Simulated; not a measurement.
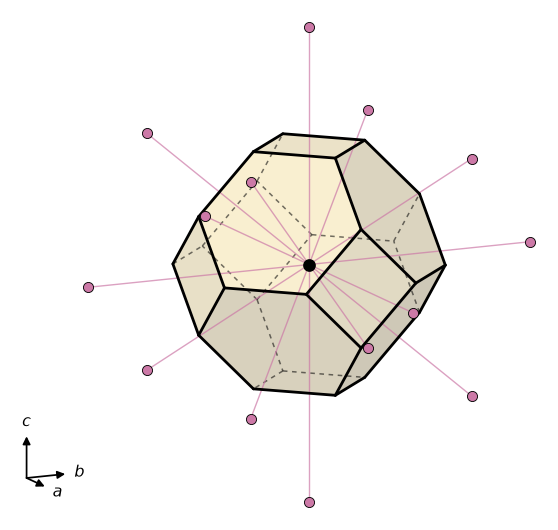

The Wigner–Seitz cell of the crystal's lattice, with lines to the lattice points that define its faces. Crystal: Ca, the input geometry of an electronic-structure calculation (not necessarily at equilibrium). Geometry calculated from the standardised cell; symmetry tolerance 0.002 Å.

a = 4.410 Å, b = 4.410 Å, c = 4.392 Å, α = 90.00°, β = 90.00°, γ = 90.00°; lattice centring I.

Question: What is the cell's combinatorial type?

Answer: A truncated octahedron: 14 faces (6 with 4 edges, 8 with 6 edges), 36 edges, 24 vertices. Its volume is that of the primitive cell, 42.7 Å³.

Question: Which lattice vectors do the faces bisect?

Answer:
| example | length (Å) | faces | edges of each | area (Å²) |
| --- | --- | --- | --- | --- |
| 1/2 a + 1/2 b + 1/2 c | 3.81 | 8 | 6 | 6.3 |
| c | 4.39 | 2 | 4 | 2.5 |
| a | 4.41 | 4 | 4 | 2.4 |

The PBEsol single point behind this needed 7.2 s (wall time) on one thread (processor not recorded). The program was a development build.
